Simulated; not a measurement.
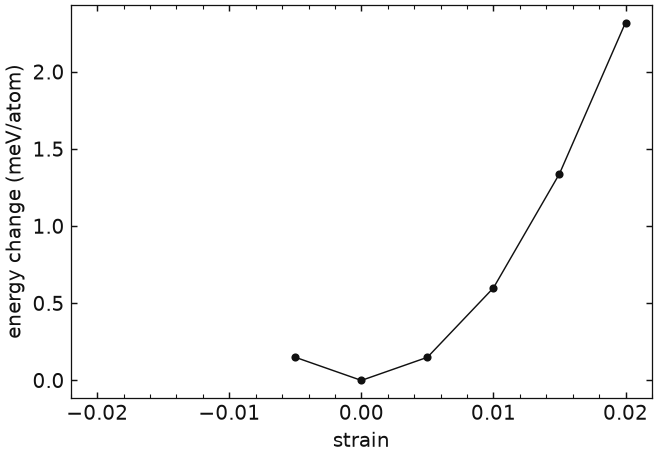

The plot gives the computed energy change against strain for Ta, space group P6_322 (No. 182).

Starting cell:
```
CELL_PARAMETERS angstrom
4.97045 0.00000 0.00000
-2.48523 4.30454 0.00000
0.00000 0.00000 8.36837
ATOMIC_POSITIONS crystal
Ta 0.00000 0.32317 0.00000
Ta 0.32317 0.00000 0.00000
Ta 0.67683 0.67683 0.00000
Ta 0.00000 0.67683 0.50000
Ta 0.67683 0.00000 0.50000
Ta 0.32317 0.32317 0.50000
Ta 0.66667 0.33333 0.75000
Ta 0.33333 0.66667 0.25000
```

Calculation: homogeneous strain of a crystal along one Voigt pattern with engineering shear, fractional coordinates fixed, by plane-wave density functional theory with PAW datasets, free energies less that of the undisturbed cell; scalar-relativistic. Level: PBEsol, no spin polarisation.

- wave cutoff: 420 eV
- k mesh: 12×12×6
- occupations: Gaussian
- smearing width: 0.15 eV
- k shift: (0, 0, 0) (mesh steps)
- start: relaxed
- strain pattern: (1, -1, 0, 0, 0, 0) (xx yy zz yz xz xy with engineering shear)

The points at strain −0.020, −0.015 and −0.010 are left out of the plot. What values does the calculation give there?

| strain | energy change (meV/atom) |
| --- | --- |
| −0.020 | 2.23 |
| −0.015 | 1.31 |
| −0.010 | 0.60 |

Time and hardware: 9 of the runs behind this (PBEsol single point; inputs of 8 atoms) took 21 to 24 s of wall time each (median 24 s), on 2 threads of AMD EPYC 9R45 (Zen 5) or Intel Xeon 6975P-C (Granite Rapids). Launch command: `dft run input.yaml --threads 2 --pin off --max-ram 5120MiB --backend cpu --events-out ev --progress --plain --runs-dir out`. The hosts were shared, and the program was a development build.
